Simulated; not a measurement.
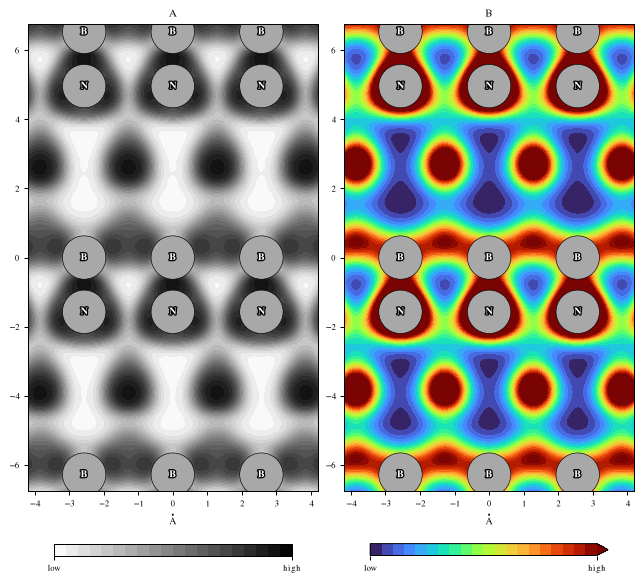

BN: 2 fields on the (100) plane of the conventional cell, with unlabelled colour scales. Grey discs cover the atomic cores.

Space group P3m1; a cell that goes back to a database of computed crystals (as listed there, or changed since), not necessarily the ambient phase; not relaxed (largest force 1.7 eV/Å); computed pressure about −19 GPa in this cell.

The calculation used DFT LDA, scalar-relativistic, plane waves, PAW.

Match the panels to the quantities (electron localisation function and valence pseudo-density).

Panel A: electron localisation function. Panel B: valence pseudo-density. From the grid: B–N (1.57 Å): ρ is about 1.4 e/Å³ halfway; the ELF peaks at about 0.95 between the atoms, as expected for a shared but strongly polarised pair.

Cost: the LDA single point behind this (12 atoms in its input) took 1.9 s of wall time on 2 threads of Intel Xeon 6975P-C (Granite Rapids), with a peak memory of 0.38 GiB. The host was shared, and the program was a development build.
